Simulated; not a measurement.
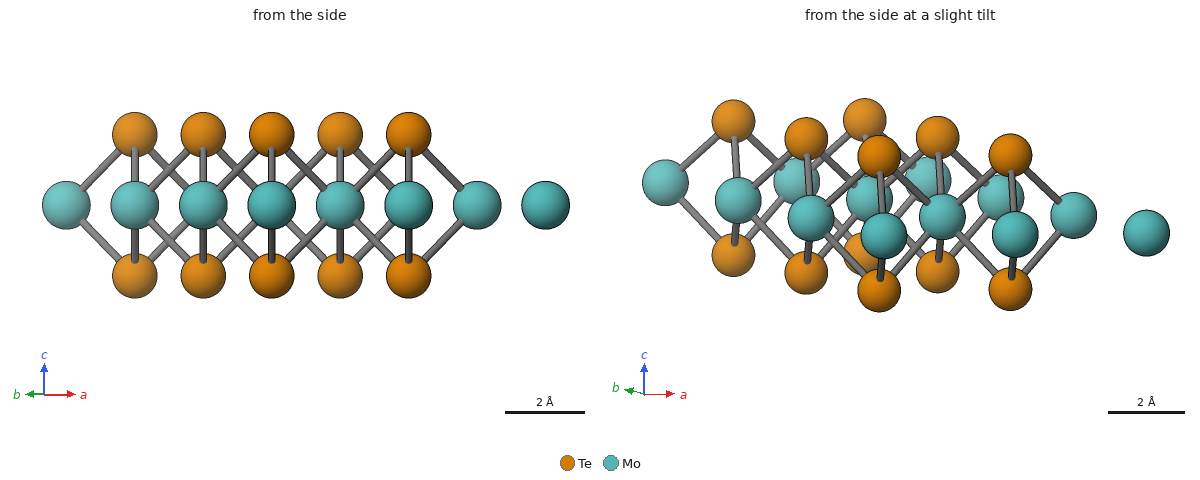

A ball-and-stick picture of a periodic sheet, seen from the side and from the side at a slight tilt. The surface normal points up in side views; the vacuum is left out. 2×3 cells are drawn in the plane, with atoms at the edges repeated.

The cell holds 2 Te, 1 Mo.

> Which elements lie outermost on each side?

The top face ends in Te, the bottom face in Te. The two faces are alike.

> What is the slab's thickness, atom centre to atom centre?

About 3.6 Å from the lowest to the highest atom.

> What layers make up the slab, from top to bottom?

Three planes: Te / Mo / Te.

> What is bonded to what?

Te is linked to three Mo in a trigonal pyramidal arrangement at about 2.7 Å. Mo is coordinated by six Te in a trigonal prismatic arrangement at about 2.7 Å. The contacts within bonding distance build Te2Mo layers parallel to the surface.

The structure was taken from a structure listed in the Materials Project. The cell was then strained or its atoms displaced on purpose. It was the input of a calculation with the program.

The LDA single point behind this (3 atoms in its input) took 78 s on one thread of AMD EPYC (Zen 3), with a peak memory of 0.6 GiB. Launch command: `dft run input.yaml --threads 1 --pin off --max-ram 2560MiB --backend cpu --events-out ev --progress --plain --runs-dir out`. The host was shared with other jobs. The program was a development build.
